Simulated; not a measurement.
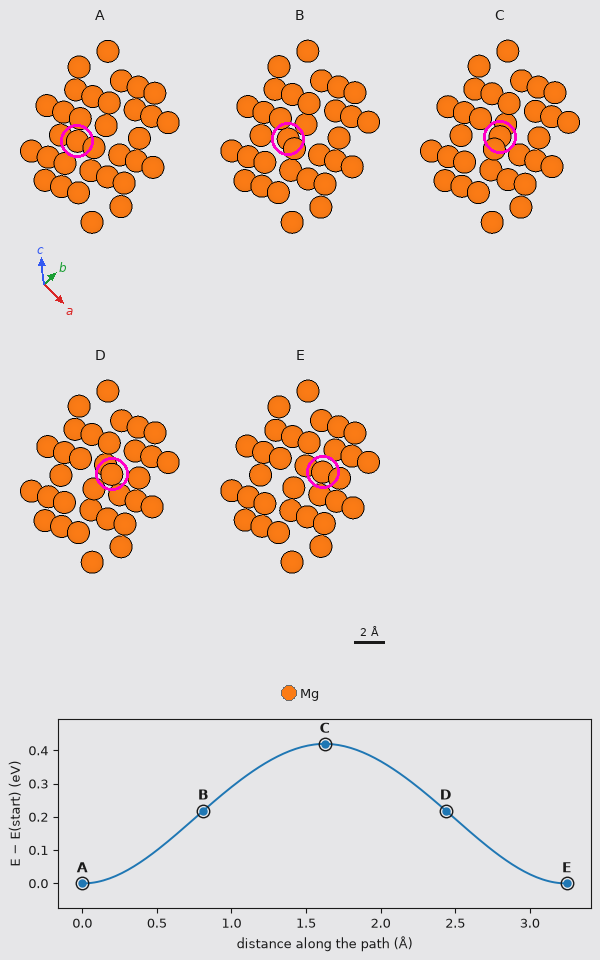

A search for the minimum-energy path of a defect cell of composition Mg with a Mg vacancy (19 atoms in the cell) by the nudged elastic band. Images are numbered from 0 (start) to 4 (end). Frames A to E are images 0, 1, 2, 3, 4. A spheres-only model of the atoms within 5.8 Å of the middle of the path, seen slightly off an axis. The moving atom is ringed, with any periodic copies.

Method: DFT PBE, scalar-relativistic, plane waves, PAW.

The input:
```yaml
crystal:
  lattice:
    - [4.5221932693, 2.2610966347, 6.783289904]
    - [4.5221932693, -2.2610966347, -6.783289904]
    - [-4.5221932693, 6.783289904, -2.2610966347]
  atoms:
    - { symbol: Mg, position: [0.6477875267, 0.9503194488, 0.1003100666] }
    - { symbol: Mg, position: [0.2496805512, 0.7499906178, 0.4974680779] }
    - { symbol: Mg, position: [0.1499906178, 0.4525225399, 0.1003100666] }
    - { symbol: Mg, position: [0.5985044208, 0.8000303925, 0.3985348133] }
    - { symbol: Mg, position: [0.4999564558, 0.5013919749, 0.0013484307] }
    - { symbol: Mg, position: [0.9522124733, 0.8496805512, 0.2996899334] }
    - { symbol: Mg, position: [0.2000303925, 0.6014955792, 0.8015259717] }
    - { symbol: Mg, position: [0.1000435442, 0.2986080251, 0.3986515693] }
    - { symbol: Mg, position: [0.55, 0.65, 0.7] }
    - { symbol: Mg, position: [0.0014955792, -3.03925e-05, 0.0014651867] }
    - { symbol: Mg, position: [0.4500093822, 0.3474774601, 0.2996899334] }
    - { symbol: Mg, position: [0.9013919749, 0.7000435442, 0.6014355191] }
    - { symbol: Mg, position: [0.8, 0.4, 0.2] }
    - { symbol: Mg, position: [0.05, 0.15, 0.7] }
    - { symbol: Mg, position: [0.3999696075, 0.1985044208, 0.5984740283] }
    - { symbol: Mg, position: [0.8525225399, 0.5522124733, 0.9025319221] }
    - { symbol: Mg, position: [0.7474774601, 0.2477875267, 0.4974680779] }
    - { symbol: Mg, position: [0.3503194488, 0.0500093822, 0.9025319221] }
    - { symbol: Mg, position: [0.6986080251, 0.0999564558, 0.7985644809] }
basis:
  ecutwfc: 420
kpoints:
  mp_grid: { grid: [4, 4, 4] }
hamiltonian:
  xc: pbe
scf:
  occupations: { method: gaussian, width: 0.1 }
output:
  forces: true
neb:
  images: 3
  f_tol: 0.05
  max_iterations: 60
  order_check: false
  final_atoms:
    - { symbol: Mg, position: [0.6500436509, 0.9486080754, 0.0986517263] }
    - { symbol: Mg, position: [0.2486080754, 0.7499563491, 0.4985644245] }
    - { symbol: Mg, position: [0.1485047934, 0.4500304357, 0.0985352291] }
    - { symbol: Mg, position: [0.6, 0.8, 0.4] }
    - { symbol: Mg, position: [0.5022121337, 0.4996804659, -0.0003099245] }
    - { symbol: Mg, position: [0.9499695643, 0.8485047934, 0.2984743578] }
    - { symbol: Mg, position: [0.1977878663, 0.6003195341, 0.8003099245] }
    - { symbol: Mg, position: [0.1, 0.3, 0.4] }
    - { symbol: Mg, position: [0.5514952066, 0.6499695643, 0.7014647709] }
    - { symbol: Mg, position: [9.6096e-06, -0.0025220581, -0.0003099245] }
    - { symbol: Mg, position: [0.4513919246, 0.3500436509, 0.3014355755] }
    - { symbol: Mg, position: [0.9003195341, 0.7000096096, 0.6025316678] }
    - { symbol: Mg, position: [0.7996804659, 0.3999903904, 0.1974683322] }
    - { symbol: Mg, position: [0.0499563491, 0.1513919246, 0.7013482737] }
    - { symbol: Mg, position: [0.4025220581, 0.2022121337, 0.6025316678] }
    - { symbol: Mg, position: [1.2974779419, 0.8977878663, 1.1974683322] }
    - { symbol: Mg, position: [0.7500304357, 0.2514952066, 0.5015256422] }
    - { symbol: Mg, position: [0.35, 0.05, 0.9] }
    - { symbol: Mg, position: [0.6999903904, 0.1025220581, 0.8003099245] }
  climbing: false
```

Launched with:
```bash
dft run input.yaml --threads 4 --pin off --max-ram 9216MiB --backend cpu --events-out ev --progress --plain --runs-dir out
```

Question: What happens along the path, and what is the barrier?

Answer: The two ends have the same energy, and the highest point, image 2, lies 0.42 eV above the start. It is a vacancy jump: a nearby atom moves into the empty site and leaves its own site empty. A Mg atom travels furthest, 3.16 Å from end to end, roughly along [3 2 2], on a straight line. At the highest image its nearest neighbour (Mg) is 2.91 Å away, against 3.17 Å at the start, and the surrounding atoms stand up to 0.21 Å off the mean of their end positions. The band converged in 3 iterations. The largest component of the band force went from 0.61 to 0.021 eV/Å. No image climbed, so unless symmetry puts the highest image on the saddle point, the true maximum along this path can be higher.

Limits of the set-up: the periodic images lie only 8.5 Å apart, so the values are limited by the cell's size.

The PBE path search behind this (19 atoms in its input) took 10 min of wall time on 4 threads of Arm Neoverse V1, with a peak memory of 5 GiB. The host was shared, and the program was a development build.
